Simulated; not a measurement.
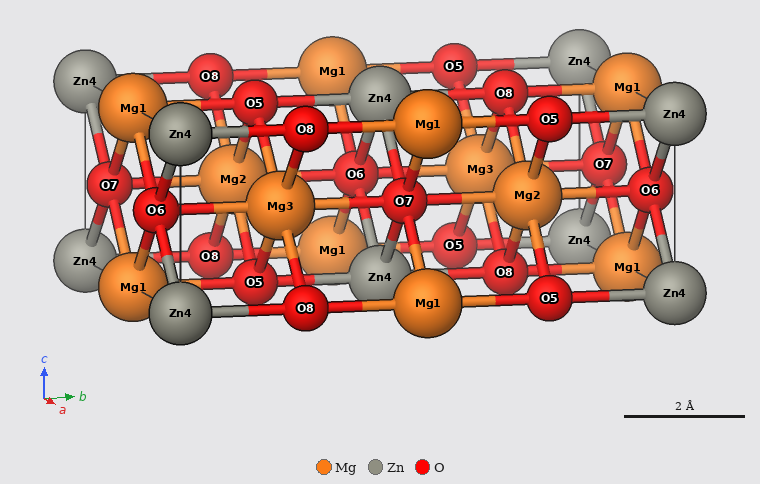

*The structure as given in the input (ball-and-stick view of the cell 2 times as large as that of the calculation, set on its symmetry axes, seen slightly off an axis; atoms are numbered from 1 in the order of the input). An atom can appear more than once, as a periodic image.*

**Mg3ZnO4: geometry relaxation**

Mg3ZnO4 (Cmmm, 8 atoms in the cell), computed with DFT, PBE, plane waves, PAW, no spin polarisation.

The structure derives from a Materials Project entry. Figures and captions count atoms from 1; the log counts them from 0 in places.

## The program's output
```
Engine: dft, aarch64-unknown-linux-gnu
Pseudopotentials: kind: paw
Pseudopotential: Mg, paw, valence charge 10, recommended cutoff 420 eV (normal), Mg.paw
Pseudopotential: Zn, paw, valence charge 12, recommended cutoff 420 eV (normal), Zn.paw
Pseudopotential: O, paw, valence charge 6, recommended cutoff 420 eV (normal), O.paw
Functional definition: PBE
  parameter kappa = 0.804
  parameter beta = 0.06672455060314922
  exchange = pbe_x(kappa = kappa, mu = beta*pi^2/3)
  correlation = pbe_c(beta = beta)
Crystal: 8 atoms, lattice volume = 78.297 Å³
Basis set: ecut = 420 eV, 1559 PW (Γ), exchange–correlation on 72×72×48 points (8 copies of the dense FFT grid, shifted against one another)
Bands: 41, of which v1, the nominal top of the filled ones, is band 33 counted from 1 (32 counted from 0)
Symmetry: 8 space group operations
Space group: Cmmm (ITA 65), of the structure as read, at distance tolerance 4.3e-5 Å
k-points: 65 of 288
Non-local potential: Mg, projectors of the file, l = 0: 3, l = 1: 2, l = 2: 1
Non-local potential: Zn, projectors of the file, l = 0: 2, l = 1: 2, l = 2: 3, l = 3: 1
Non-local potential: O, projectors of the file, l = 0: 2, l = 1: 2, l = 2: 1
PAW form: soft (Blöchl's): semilocal exchange-correlation on the pseudo side does not see the compensation charge
PAW one-centre angular grid: Mg, 110 points (default); XC on 64 Gauss nodes
PAW one-centre angular grid: Zn, 590 points (default); XC on 64 Gauss nodes
PAW one-centre angular grid: O, 110 points (default); XC on 64 Gauss nodes
Initial density: superposition of atomic densities (neutral atoms: chi_scale 0, normalization atom), corrected by the library's trained network
Initial wavefunctions: pseudopotential atomic-orbital guess
Functional: x = pbe(κ = 0.804, μ = 0.2195149727645171), c = pbe(β = 0.06672455060314922)
SCF iter   1: F=—  HF=-11368.987495 eV  |F-HF|=—  |Δ(HF+E_count)|=         —  Δρ=6.82e-4  dr2=1.47e-4  ethr=1.77e-3  ⟨swp⟩=6.3  Hψ=11219  notcnv=0  defer=1
preconditioner: auto → Resta (q_TF=auto, 2.652 Å⁻¹)  ε∞=4.4  [insulator: Δε(μ)=3.153 eV  Ē_g=14.823 eV  σ=0.020 eV  W_gap=1.00  n_scr=30 (ndim 8)  ℏωp=27.2 eV  f_vac=0.000  D(μ)=0.00/eV (n_scr^D=0)  ε∞_Penn≈4.4]
SCF iter   2: F=—  HF=-11368.987300 eV  |F-HF|=—  |Δ(HF+E_count)|=   1.96e-4  Δρ=3.63e-4  dr2=5.06e-5  ethr=2.22e-7  ⟨swp⟩=2.3  Hψ=5471  notcnv=0  defer=111
SCF iter   3: F=—  HF=-11368.987513 eV  |F-HF|=—  |Δ(HF+E_count)|=   2.13e-4  Δρ=1.64e-4  dr2=1.20e-5  ethr=7.66e-8  ⟨swp⟩=2.0  Hψ=3574  notcnv=0  defer=111
SCF iter   4: F=—  HF=-11368.987541 eV  |F-HF|=—  |Δ(HF+E_count)|=   2.85e-5  Δρ=4.73e-5  dr2=9.25e-7  ethr=1.82e-8  ⟨swp⟩=2.0  Hψ=3559  notcnv=0  defer=111
SCF iter   5: F=—  HF=-11368.987541 eV  |F-HF|=—  |Δ(HF+E_count)|=   1.06e-7  Δρ=1.64e-5  dr2=2.13e-7  ethr=1.40e-9  ⟨swp⟩=2.2  Hψ=3718  notcnv=0  defer=111
SCF iter   6: F=-11368.987541 eV  HF=-11368.987541 eV  |F-HF|=3.23e-9  |Δ(HF+E_count)|=   6.99e-8  Δρ=5.97e-6  dr2=3.26e-8  ethr=1.52e-10  ⟨swp⟩=4.0  Hψ=8440  notcnv=0
SCF 1 converged in 6 iterations: F = -11368.987541 eV  dr2 = 3.26e-8
  greatest PAW one-centre occupation: 1.000 electrons in one spin orbital (limit 2), on the Mg atom at site 0 (counted from 0), in its partial waves of l = 0
relax step   1: F+E_penalty+E_count = -11368.98754110 eV  Δ(F+E_penalty+E_count) = +0.000e0 eV  max|allowed force component| = 4.881e-2 eV/Å  Δτ_max = 0.0000 Å  P = -0.492 GPa  Ω = 78.297 Å³  (6 SCF iters, dr2 threshold 1.00e-7 eV, accepted)
Crystal: 8 atoms, lattice volume = 78.171 Å³
Basis set: ecut = 420 eV, 1555 PW (Γ), exchange–correlation on 72×72×48 points (8 copies of the dense FFT grid, shifted against one another)
Initial density: handed on by an earlier stage of this run
Initial wavefunctions: those handed on with the density
iter 1 solved again at ethr=4.18e-8 eV; its pass at ethr=3.10e-3 eV (dr2=2.76e-5 eV) is discarded
SCF iter   1: F=—  HF=-11368.988461 eV  |F-HF|=—  |Δ(HF+E_count)|=         —  Δρ=2.20e-4  dr2=2.37e-5  ethr=4.18e-8  ⟨swp⟩=2.3  Hψ=11344  notcnv=0
preconditioner: auto → Resta (q_TF=auto, 2.652 Å⁻¹)  ε∞=4.4  [insulator: Δε(μ)=3.169 eV  Ē_g=14.837 eV  σ=0.020 eV  W_gap=1.00  n_scr=30 (ndim 8)  ℏωp=27.2 eV  f_vac=0.000  D(μ)=0.00/eV (n_scr^D=0)  ε∞_Penn≈4.4]
SCF iter   2: F=—  HF=-11368.988514 eV  |F-HF|=—  |Δ(HF+E_count)|=   5.27e-5  Δρ=9.15e-5  dr2=4.47e-6  ethr=3.59e-8  ⟨swp⟩=2.0  Hψ=3755  notcnv=0
SCF iter   3: F=—  HF=-11368.988513 eV  |F-HF|=—  |Δ(HF+E_count)|=   3.81e-7  Δρ=3.95e-5  dr2=8.21e-7  ethr=6.77e-9  ⟨swp⟩=2.0  Hψ=3778  notcnv=0
iter 4 did not close the SCF: its close was put off for the readings that it lacked (scf_convergence_deferred on its scf_iter line)
SCF iter   4: F=-11368.988513 eV  HF=-11368.988513 eV  |F-HF|=5.30e-9  |Δ(HF+E_count)|=   1.73e-7  Δρ=1.52e-5  dr2=1.51e-7  ethr=1.24e-9  ⟨swp⟩=2.0  Hψ=3770  notcnv=0
iter 5 did not close the SCF: its close was put off for the readings that it lacked (scf_convergence_deferred on its scf_iter line)
SCF iter   5: F=-11368.988513 eV  HF=-11368.988513 eV  |F-HF|=2.07e-9  |Δ(HF+E_count)|=   3.46e-8  Δρ=2.56e-6  dr2=5.87e-9  ethr=2.29e-10  ⟨swp⟩=2.1  Hψ=3620  notcnv=0
SCF iter   6: F=-11368.988513 eV  HF=-11368.988513 eV  |F-HF|=3.87e-10  |Δ(HF+E_count)|=  2.56e-10  Δρ=8.57e-7  dr2=5.53e-10  ethr=8.89e-12  ⟨swp⟩=1.0  Hψ=7735  notcnv=0
SCF 2 converged in 6 iterations: F = -11368.988513 eV  dr2 = 5.53e-10
relax step   2: F+E_penalty+E_count = -11368.98851306 eV  Δ(F+E_penalty+E_count) = -9.720e-4 eV  max|allowed force component| = 1.821e-2 eV/Å  Δτ_max = 0.0018 Å  P = -0.230 GPa  Ω = 78.171 Å³  energy of the carried Pulay correction = +5.169e-4 eV  (6 SCF iters, dr2 threshold 6.45e-7 eV, accepted)
Crystal: 8 atoms, lattice volume = 78.061 Å³
Basis set: ecut = 420 eV, 1531 PW (Γ), exchange–correlation on 72×72×48 points (8 copies of the dense FFT grid, shifted against one another)
iter 1 solved again at ethr=2.87e-8 eV; its pass at ethr=3.10e-3 eV (dr2=1.90e-5 eV) is discarded
SCF iter   1: F=—  HF=-11368.989012 eV  |F-HF|=—  |Δ(HF+E_count)|=         —  Δρ=1.71e-4  dr2=1.63e-5  ethr=2.87e-8  ⟨swp⟩=2.1  Hψ=11207  notcnv=0
preconditioner: auto → Resta (q_TF=auto, 2.653 Å⁻¹)  ε∞=4.4  [insulator: Δε(μ)=3.180 eV  Ē_g=14.849 eV  σ=0.020 eV  W_gap=1.00  n_scr=30 (ndim 8)  ℏωp=27.2 eV  f_vac=0.000  D(μ)=0.00/eV (n_scr^D=0)  ε∞_Penn≈4.4]
SCF iter   2: F=—  HF=-11368.989065 eV  |F-HF|=—  |Δ(HF+E_count)|=   5.36e-5  Δρ=7.07e-5  dr2=3.27e-6  ethr=2.46e-8  ⟨swp⟩=2.0  Hψ=3709  notcnv=0
SCF iter   3: F=—  HF=-11368.989065 eV  |F-HF|=—  |Δ(HF+E_count)|=   3.46e-7  Δρ=3.19e-5  dr2=5.47e-7  ethr=4.96e-9  ⟨swp⟩=2.0  Hψ=3780  notcnv=0
iter 4 did not close the SCF: its close was put off for the readings that it lacked (scf_convergence_deferred on its scf_iter line)
SCF iter   4: F=-11368.989065 eV  HF=-11368.989065 eV  |F-HF|=5.89e-9  |Δ(HF+E_count)|=   1.35e-7  Δρ=1.24e-5  dr2=1.02e-7  ethr=8.28e-10  ⟨swp⟩=2.0  Hψ=3770  notcnv=0
iter 5 did not close the SCF: its close was put off for the readings that it lacked (scf_convergence_deferred on its scf_iter line)
SCF iter   5: F=-11368.989065 eV  HF=-11368.989065 eV  |F-HF|=1.30e-9  |Δ(HF+E_count)|=   2.67e-8  Δρ=2.06e-6  dr2=3.98e-9  ethr=1.54e-10  ⟨swp⟩=2.1  Hψ=3606  notcnv=0
SCF iter   6: F=-11368.989065 eV  HF=-11368.989065 eV  |F-HF|=2.06e-10  |Δ(HF+E_count)|=  4.91e-11  Δρ=6.93e-7  dr2=3.99e-10  ethr=6.03e-12  ⟨swp⟩=2.0  Hψ=7742  notcnv=0
SCF 3 converged in 6 iterations: F = -11368.989065 eV  dr2 = 3.99e-10
relax step   3: F+E_penalty+E_count = -11368.98906482 eV  Δ(F+E_penalty+E_count) = -5.518e-4 eV  max|allowed force component| = 2.216e-3 eV/Å  Δτ_max = 0.0011 Å  P = -0.004 GPa  Ω = 78.061 Å³  energy of the carried Pulay correction = +9.646e-4 eV  (6 SCF iters, dr2 threshold 1.34e-7 eV, accepted)
Initial wavefunctions: pseudopotential atomic-orbital guess (no wavefunctions were taken with the density)
iter 1 solved again at ethr=1.40e-8 eV; its pass at ethr=3.10e-3 eV (dr2=9.23e-6 eV) is discarded
SCF iter   1: F=—  HF=-11368.987974 eV  |F-HF|=—  |Δ(HF+E_count)|=         —  Δρ=3.07e-5  dr2=1.36e-7  ethr=1.40e-8  ⟨swp⟩=3.1  Hψ=19125  notcnv=0
preconditioner: auto → Resta (q_TF=auto, 2.653 Å⁻¹)  ε∞=4.4  [insulator: Δε(μ)=3.179 eV  Ē_g=14.848 eV  σ=0.020 eV  W_gap=1.00  n_scr=30 (ndim 8)  ℏωp=27.2 eV  f_vac=0.000  D(μ)=0.00/eV (n_scr^D=0)  ε∞_Penn≈4.4]
SCF iter   2: F=—  HF=-11368.988032 eV  |F-HF|=—  |Δ(HF+E_count)|=   5.81e-5  Δρ=1.47e-5  dr2=3.45e-8  ethr=2.06e-10  ⟨swp⟩=2.0  Hψ=4810  notcnv=0
SCF iter   3: F=—  HF=-11368.988032 eV  |F-HF|=—  |Δ(HF+E_count)|=   3.50e-8  Δρ=5.60e-6  dr2=4.79e-9  ethr=5.23e-11  ⟨swp⟩=2.4  Hψ=3931  notcnv=0
SCF iter   4: F=—  HF=-11368.988032 eV  |F-HF|=—  |Δ(HF+E_count)|=   6.91e-9  Δρ=1.58e-6  dr2=1.01e-9  ethr=7.26e-12  ⟨swp⟩=2.0  Hψ=4018  notcnv=0
iter 5 did not close the SCF: its close was put off for the readings that it lacked (scf_convergence_deferred on its scf_iter line)
SCF iter   5: F=-11368.988032 eV  HF=-11368.988032 eV  |F-HF|=2.18e-11  |Δ(HF+E_count)|=  7.19e-10  Δρ=2.52e-7  dr2=1.97e-11  ethr=1.53e-12  ⟨swp⟩=2.0  Hψ=3770  notcnv=0
SCF iter   6: F=-11368.988032 eV  HF=-11368.988032 eV  |F-HF|=7.28e-12  |Δ(HF+E_count)|=  3.09e-11  Δρ=9.79e-8  dr2=4.01e-12  ethr=1.00e-12  ⟨swp⟩=3.0  Hψ=8557  notcnv=0
SCF 4 converged in 6 iterations: F = -11368.988032 eV  dr2 = 4.01e-12
relax step   4: F+E_penalty+E_count = -11368.98803220 eV  Δ(F+E_penalty+E_count) = +1.033e-3 eV  max|allowed force component| = 2.349e-3 eV/Å  Δτ_max = 0.0000 Å  P = -0.024 GPa  Ω = 78.061 Å³  stress off target by 3.50e-2 GPa  SCF on the basis re-selected at this cell (its energy is not comparable with the rows above)  (6 SCF iters)
```

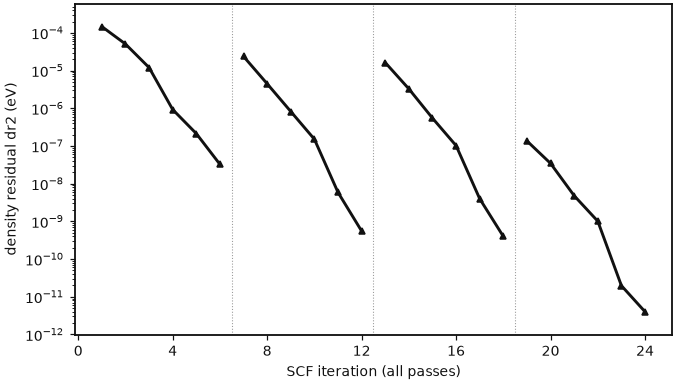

*Convergence of the self-consistent field: density residual dr2 against the SCF iteration. The dotted lines part the SCF passes of the relaxation: geometry steps, rejected trials and re-solves on a re-selected basis.*

The passes take 6, 6, 6 and 6 iterations.

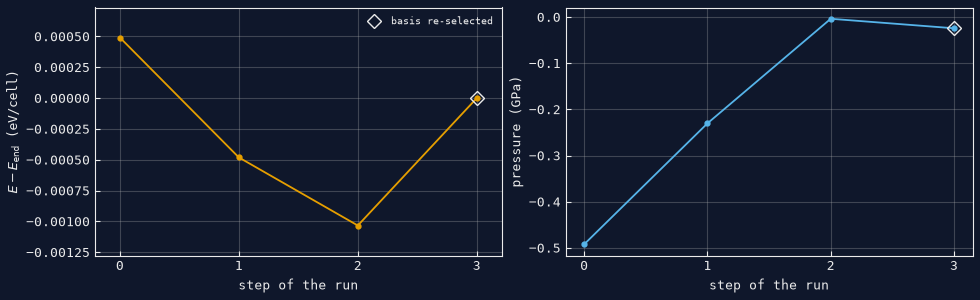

*Progress of the relaxation, step by step (the first geometry is step 0 here and step 1 in the log).*

The atoms keep their places relative to the cell (all moves are under 0.005 Å). Cell: a = b 5.237 → 5.232 Å (−0.1 %), c 3.028 → 3.025 Å (−0.1 %). Volume −0.3 %. Distances before and after: Zn4–O6 2.165 → 2.161 Å. The space group stays Cmmm (No. 65). Over 2 geometry steps the energy falls by 1.5 meV per cell of the calculation. Largest force component: 0.049 eV/Å at the start, 0.0023 eV/Å at the end. Pressure: −0.49 GPa at the start and −0.02 GPa at the end. A last SCF at the same geometry on a re-selected plane-wave basis shifts the energy by +1.0 meV per cell of the calculation. (Atoms are counted from 1 in the order of the input.)

```
basis re-selected at this cell: Δ(F+E_penalty+E_count) = +1.033e-3 eV, ΔP = -0.021 GPa vs the last step (what re-selecting the basis moved, of the pressure what is left beyond the Pulay correction that the steps carried, after the strain that the cell walked since its last selection, with what the two solves' SCF thresholds leave and, on support functions, any second-order correction that the steps lacked; it is no measure of the basis error at this ecutwfc). This SCF's stress stands 3.50e-2 GPa from its target on what of the cell is left free (relax.cell.stress_tol is 5.00e-2 GPa) and its largest allowed force component is 2.35e-3 eV/Å (relax.f_tol is 5.00e-3 eV/Å): within both
SCF converged after 6 iterations
Free energy (F): -11368.988032 eV
Harris-Foulkes:  -11368.988032 eV  (|F-HF|=7.28e-12)
Internal energy: -11368.988032 eV  (E = F + TS)
E sigma→0 (E₀):  -11368.988032 eV
Fermi energy:    9.868881 eV
--- Per-component energies (eV) ---
  E_band       = -825.495929
  E_kinetic    = 1070.658808
  E_local      = -6612.691116  (includes V_loc(G=0)·N_el)
  E_nonlocal   = 1097.764996
  E_hartree    = 2399.724096
  E_xc         = -524.812006
  E_vxc        = -548.417924  (∫ρ·V_xc dr)
  E_paw        = -3342.902808  (= ΣΔE_a)
  E_vpaw       = -632.268184  (= ΣTr[D̂ρ^β])
  E_aug_tail   = 0.009337  (compensation charges beyond the density's cutoff)
  E_ewald      = -5456.739338
  E_smearing   = -0.000000  (= −TS)
  E_closure    = -0.000000  (closes the sum)
  Σ components = -11368.988032   (vs F -11368.988032, Δ=0.00e0)
--- Forces (eV/Å), atoms counted from 1 ---
  atom   1  Mg     0.00000000     0.00000000     0.00000000
  atom   2  Mg     0.00000000     0.00000000     0.00000000
  atom   3  Mg     0.00000000     0.00000000     0.00000000
  atom   4  Zn     0.00000000     0.00000000     0.00000000
  atom   5  O      0.00000000    -0.00234898     0.00000000
  atom   6  O     -0.00005811    -0.00000000    -0.00000000
  atom   7  O      0.00005811     0.00000000     0.00000000
  atom   8  O      0.00000000     0.00234898    -0.00000000
  max |Σ_I F_I| component: 4.34e-19 eV/Å
--- Stress (GPa, compression-positive) ---
       -0.034954       0.000000       0.000000
        0.000000      -0.021335      -0.000000
        0.000000      -0.000000      -0.016504
  P = ⅓ Tr σ = -0.0243 GPa (-0.243 kbar)
--- Relaxed structure (3 steps of the walk, 3 accepted, 1 SCFs on fresh bases) ---
  F+E_penalty+E_count = -11368.98803220 eV   max|allowed force component| = 2.349e-3 eV/Å   (the final SCF, on the basis selected at the relaxed cell)
  cell:  # Å, volume = 78.0615 Å³
    - [3.0197396088937856, -4.272493618628904, -2.1410575287806207e-33]
    - [3.0197396088937856, 4.272493618628904, 1.3245091185249414e-33]
    - [-4.0895947867936855e-34, 1.2268784360381057e-33, 3.025212695619061]
  atoms:
    - { symbol: Mg, position: [0.5, 0.5, -1.5341601975808042e-35] }
    - { symbol: Mg, position: [2.7755575615628914e-17, 0.5, 0.5] }
    - { symbol: Mg, position: [0.5, 2.7755575615628914e-17, 0.5] }
    - { symbol: Zn, position: [8.96627071769639e-21, 8.96627071769639e-21, -1.1863344037972991e-35] }
    - { symbol: O, position: [0.2529805296476302, 0.7470194703523698, 3.1366433189405063e-35] }
    - { symbol: O, position: [0.7445561908129987, 0.7445561908129987, 0.5] }
    - { symbol: O, position: [0.25544380918700127, 0.25544380918700127, 0.5] }
    - { symbol: O, position: [0.7470194703523698, 0.2529805296476302, 4.3291888976267804e-35] }
```

## Trajectory as extended XYZ (Å, eV, eV/Å), 4 frames, from step=1 to step=4
```
8
Lattice="3.0230 -4.2767 0.0000 3.0230 4.2767 0.0000 0.0000 0.0000 3.0281" Properties=species:S:1:pos:R:3:forces:R:3 step=1 energy=-11368.98754 pressure_GPa=-0.49
Mg    3.0230    0.0000    0.0000    0.0000   0.0000   0.0000
Mg    1.5115    2.1384    1.5140    0.0000   0.0000   0.0000
Mg    1.5115   -2.1384    1.5140    0.0000   0.0000   0.0000
Zn    0.0000    0.0000    0.0000    0.0000   0.0000   0.0000
O     3.0230    2.1112    0.0000    0.0000   0.0320   0.0000
O     4.4987    0.0000    1.5140    0.0488   0.0000   0.0000
O     1.5473    0.0000    1.5140   -0.0488   0.0000   0.0000
O     3.0230   -2.1112    0.0000    0.0000  -0.0320   0.0000
8
Lattice="3.0211 -4.2744 0.0000 3.0211 4.2744 0.0000 0.0000 0.0000 3.0267" Properties=species:S:1:pos:R:3:forces:R:3 step=2 energy=-11368.98851 pressure_GPa=-0.23
Mg    3.0211    0.0000    0.0000    0.0000   0.0000   0.0000
Mg    1.5106    2.1372    1.5133    0.0000   0.0000   0.0000
Mg    1.5106   -2.1372    1.5133    0.0000   0.0000   0.0000
Zn    0.0000    0.0000    0.0000    0.0000   0.0000   0.0000
O     3.0211    2.1112    0.0000    0.0000   0.0097   0.0000
O     4.4977    0.0000    1.5133    0.0182   0.0000   0.0000
O     1.5446    0.0000    1.5133   -0.0182   0.0000   0.0000
O     3.0211   -2.1112    0.0000    0.0000  -0.0097   0.0000
8
Lattice="3.0197 -4.2725 0.0000 3.0197 4.2725 0.0000 0.0000 0.0000 3.0252" Properties=species:S:1:pos:R:3:forces:R:3 step=3 energy=-11368.98906 pressure_GPa=-0.00
Mg    3.0197    0.0000    0.0000    0.0000   0.0000   0.0000
Mg    1.5099    2.1362    1.5126    0.0000   0.0000   0.0000
Mg    1.5099   -2.1362    1.5126    0.0000   0.0000   0.0000
Zn    0.0000    0.0000    0.0000    0.0000   0.0000   0.0000
O     3.0197    2.1108    0.0000    0.0000  -0.0022   0.0000
O     4.4967    0.0000    1.5126    0.0001   0.0000   0.0000
O     1.5427    0.0000    1.5126   -0.0001   0.0000   0.0000
O     3.0197   -2.1108    0.0000    0.0000   0.0022   0.0000
8
Lattice="3.0197 -4.2725 0.0000 3.0197 4.2725 0.0000 0.0000 0.0000 3.0252" Properties=species:S:1:pos:R:3:forces:R:3 step=4 energy=-11368.98803 pressure_GPa=-0.02
Mg    3.0197    0.0000    0.0000    0.0000   0.0000   0.0000
Mg    1.5099    2.1362    1.5126    0.0000   0.0000   0.0000
Mg    1.5099   -2.1362    1.5126    0.0000   0.0000   0.0000
Zn    0.0000    0.0000    0.0000    0.0000   0.0000   0.0000
O     3.0197    2.1108    0.0000    0.0000  -0.0023   0.0000
O     4.4967    0.0000    1.5126   -0.0001   0.0000   0.0000
O     1.5427    0.0000    1.5126    0.0001   0.0000   0.0000
O     3.0197   -2.1108    0.0000    0.0000   0.0023   0.0000
```

The run was set up as follows.

## Input file
```yaml
crystal:
  lattice:
    - [3.023002, -4.276707, 0.0]
    - [3.023002, 4.276707, 0.0]
    - [0.0, 0.0, 3.028076]
  atoms:
    - { symbol: Mg, position: [0.5, 0.5, 0.0] }
    - { symbol: Mg, position: [0.0, 0.5, 0.5] }
    - { symbol: Mg, position: [0.5, 0.0, 0.5] }
    - { symbol: Zn, position: [0.0, 0.0, 0.0] }
    - { symbol: O, position: [0.253177, 0.746823, 0.0] }
    - { symbol: O, position: [0.744074, 0.744074, 0.5] }
    - { symbol: O, position: [0.255926, 0.255926, 0.5] }
    - { symbol: O, position: [0.746823, 0.253177, 0.0] }
kpoints:
  mp_grid: { grid: [6, 6, 8] }
hamiltonian:
  xc: pbe
scf:
  occupations: { method: fermi_dirac, width: 0.02 }
relax:
  f_tol: 0.005
  cell: {}
```

Command:
```bash
dft run input.yaml --threads 4 --pin off --max-ram 5529MiB --backend cpu --events-out ev --progress --plain --runs-dir out
```

## Key numbers

```csv
quantity,value
outcome,converged
space group (tolerance 0.01 Å),Cmmm (65)
electrons treated,66
free energy,−11368.9880 eV
Fermi energy,9.869 eV
pressure,−0.02 GPa
final volume,78.06 Å³
largest force (length of the vector) at the end,0.002 eV/Å
final cell,"a = 5.232 Å, b = 5.232 Å, c = 3.025 Å, α = 90.00°, β = 90.00°, γ = 109.50°"
hardware,"4 threads of Arm Neoverse V1, 24 GiB of memory available, shared host"
wall time,11 s (CPU time 42 s)
peak memory,0.49 GiB
```
